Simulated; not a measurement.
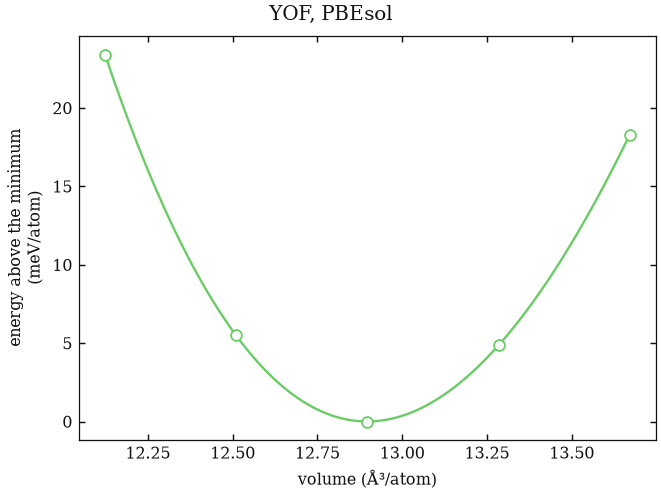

The plot gives the computed energy above the minimum against volume for YOF, space group R-3m (No. 166).

Structure:
```
Y O F
1.0
     1.88696    1.08944    6.27384
    -1.88696    1.08944    6.27384
     0.00000   -2.17887    6.27384
Y O F
2 2 2
Direct
  0.24126 0.24126 0.24126
  0.75874 0.75874 0.75874
  0.12154 0.12154 0.12154
  0.87846 0.87846 0.87846
  0.36987 0.36987 0.36987
  0.63013 0.63013 0.63013
```

Computed with an electronic-structure code: third-order Birch-Murnaghan fit to density functional energies at scaled volumes of the given relaxed cell, shape and atoms relaxed at each volume (as far as symmetry leaves them free); energies count from the fitted minimum; plane waves with PAW datasets, Γ-centred k mesh. Level: PBEsol, no spin polarisation.

```csv
setting,value
wave cutoff,420 eV
k mesh,6×6×6
occupations,Gaussian
smearing width,0.02 eV
```

Give the fitted equation-of-state parameters.

A third-order Birch–Murnaghan fit gives V0 = 12.90 Å³/atom, B0 = 142 GPa and B′ = 5.2.

Wall times with 6 atoms in the input, where recorded: PBEsol cell relaxation, 5.1 s on 4 threads of Arm Neoverse V1; PBEsol fixed-volume relaxation (4 runs), 17 to 19 s each on one thread of Arm Neoverse V2. Each time covers all that its run computed. The hosts were shared, and the program was a development build.
